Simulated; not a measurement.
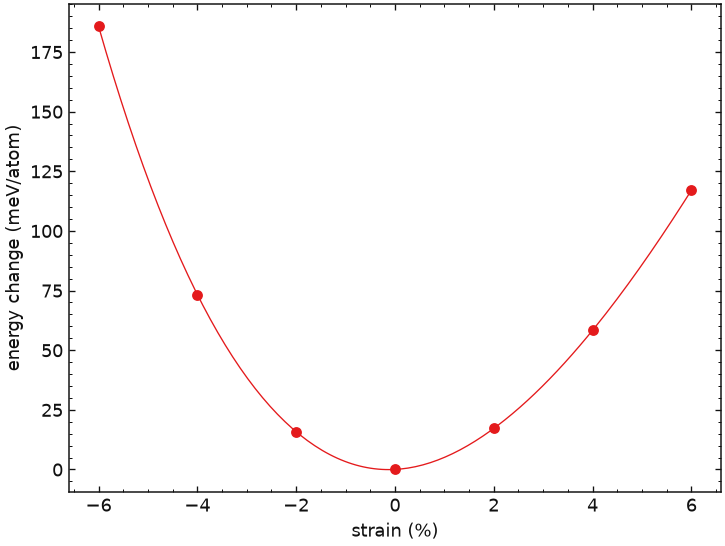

The plot gives the computed energy change against strain.

Calculation: energy, stress and cell of a relaxed crystal along a series of strains, atoms and what the cell freedom names relaxed within the symmetry; plane waves with PAW datasets, Γ-centred k mesh; energies extrapolated to zero smearing. Level: r2SCAN, no spin polarisation.

> For which of these solids was it computed?
A. Rh, P6_3/mmc (No. 194), 13.8 Å³/atom, strain kind biaxial ab
B. Al, Fm-3m (No. 225), 15.9 Å³/atom, strain kind biaxial ab
C. SnO, P4/nmm (No. 129), 17.9 Å³/atom, strain kind biaxial ab

A, Rh: energy change from 0 meV/atom to 186 meV/atom. The others give: SnO, energy change from 0.00 meV/atom to 82.37 meV/atom; Al, energy change from 0.00 meV/atom to 34.20 meV/atom.

For Al, limits of the calculation: given cell holds a small stress on this mesh.

For Rh, limits of the calculation: given cell holds a small stress on this mesh.

For SnO, limits of the calculation: a crossing between the sampled k points may be missed.

Wall-clock times with 2 to 4 atoms in the input: r2SCAN single point (3 runs), 20 to 21 s each; r2SCAN cell relaxation (18 runs), 48 s to 3.1 min each. They ran on one thread of various Arm Neoverse and Intel Xeon processors. Each time covers all that its run computed. The hosts were shared with other jobs. The program was a development build.
